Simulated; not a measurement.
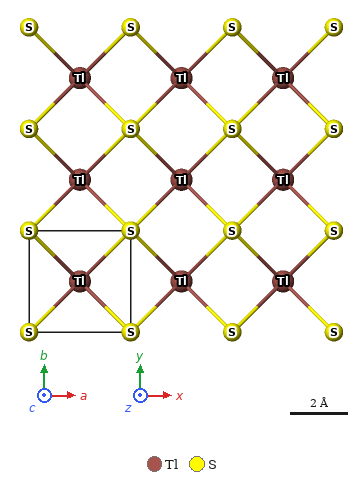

A scan of solid TlS (Pm-3m): the cell is strained along x alone, with the atoms kept at their fractional coordinates. x, y and z are the Cartesian axes of the input. The picture shows the reference cell. A ball-and-stick model of the cell of the calculation, repeated 3 × 3 × 1 with one cell outlined, seen along the c axis.

Method: DFT PBE+D3(BJ), scalar-relativistic, plane waves, PAW. (plane-wave cutoff 420 eV; k-point mesh 14 × 14 × 14; occupations gaussian; smearing width 0.15 eV; no spin polarisation). Energies (free energies at the smearing named) are counted from the cell as listed in its source, which wasn't relaxed.

```
Tl S
1.0
     3.59564    0.00000    0.00000
     0.00000    3.59564    0.00000
     0.00000    0.00000    3.59564
Tl S
1 1
Cartesian
  1.7978 1.7978 1.7978
  0.0000 0.0000 0.0000
```

> Predict the energy profile (the strain: −0.040, −0.030, −0.020, −0.010, 0.000, 0.010, 0.020, 0.030, 0.035, 0.040).

```csv
strain,energy change (meV/atom)
−0.040,−2.2
−0.030,−3.5
−0.020,−3.4
−0.010,−2.3
0.000,0.0
0.010,3.3
0.020,7.5
0.030,12.7
0.035,15.6
0.040,18.8
```

The lowest computed point lies at the strain −0.03 (−3.5 meV/atom). The end points stand at −2.2 meV/atom (−0.04) and 18.8 meV/atom (0.04). The unrelaxed reference is under a pressure of −1.9 GPa, which tilts the curve. The distortion takes the space group from Pm-3m to P4/mmm. At the strain −0.04 the cell of the drawing goes a 3.596 → 3.452 Å.

Time and hardware: 10 of the runs behind this (PBE+D3(BJ) single point; inputs of 2 atoms) took 3.1 to 8.2 s of wall time each (median 6.9 s), on one thread (processor not recorded). Launch command: `dft run input.yaml --threads 1 --pin off --max-ram 1228MiB --backend cpu --events-out ev --progress --plain --runs-dir out`. The program was a development build.
